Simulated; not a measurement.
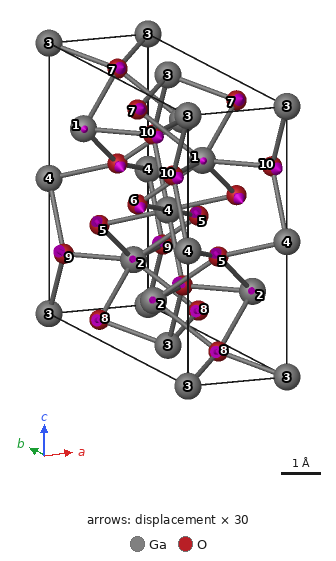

A relaxation of solid Ga2O3 (set up in Cmcm) (coarse preliminary run). The starting structure is drawn; purple arrows show the displacements (the part carried along by the change of the cell is left out), magnified 30 times.

Style: ball-and-stick. Shown: the conventional cell (2 times the calculation's cell), slightly off an axis. Lengths and directions refer to the drawn axes.

Level of theory: DFT LDA, scalar-relativistic, plane waves, PAW.

The input:
```yaml
crystal:
  lattice:
    - [1.410195, -4.697196, 0.0]
    - [1.410195, 4.697196, 0.0]
    - [0.0, 0.0, 7.284028]
  atoms:
    - { symbol: Ga, position: [0.248024, 0.751976, 0.75] }
    - { symbol: Ga, position: [0.751976, 0.248024, 0.25] }
    - { symbol: Ga, position: [0.0, 0.0, 0.0] }
    - { symbol: Ga, position: [0.0, 0.0, 0.5] }
    - { symbol: O, position: [0.363125, 0.636875, 0.425233] }
    - { symbol: O, position: [0.636875, 0.363125, 0.574767] }
    - { symbol: O, position: [0.636875, 0.363125, 0.925233] }
    - { symbol: O, position: [0.363125, 0.636875, 0.074767] }
    - { symbol: O, position: [0.107034, 0.892966, 0.25] }
    - { symbol: O, position: [0.892966, 0.107034, 0.75] }
basis:
  ecutwfc: 420
kpoints:
  mp_grid: { grid: [8, 8, 4] }
hamiltonian:
  xc: lda
scf:
  occupations: { method: gaussian, width: 0.1 }
output:
  forces: true
  stress: true
  eigenvalues: true
relax:
  adjacent_minimum: "off"
  f_tol: 0.05
  max_steps: 80
  cell: { stress_tol: 0.5 }
```

Launched with:
```bash
dft run input.yaml --threads 2 --pin off --max-ram 5120MiB --backend cpu --events-out ev --progress --plain --runs-dir out
```

### Describe the change and its energy.

The largest moves relative to the cell, 0.020 Å, are those of O9 and O10. O10 goes along −b. By element the largest moves are O 0.020 Å, Ga 0.006 Å. The drawn cell changes as follows: a 2.820 → 2.762 Å (−2.1 %), b 9.394 → 9.178 Å (−2.3 %), c 7.284 → 7.059 Å (−3.1 %); the volume changes by −7.3 %. Near-neighbour distances that change, for instance: Ga3–O10 2.080 → 2.010 Å, Ga1–O6 2.170 → 2.115 Å, Ga3–O7 1.985 → 1.948 Å, Ga1–O10 1.960 → 1.928 Å. The space group stays Cmcm (No. 63). Over 4 accepted moves (6 points after the start) the energy falls by 32.5 meV per atom. Largest force component: 0.29 eV/Å at the start, 0.029 eV/Å at the end. The pressure goes from −14.51 to 0.04 GPa. The SCF was repeated twice at an unchanged geometry on a basis and grid sized afresh for the cell, which shifted the energy by 3.5 meV per atom at most. The run took 64 s on 2 threads of Arm Neoverse V2, on a shared host, peak memory 0.54 GiB.
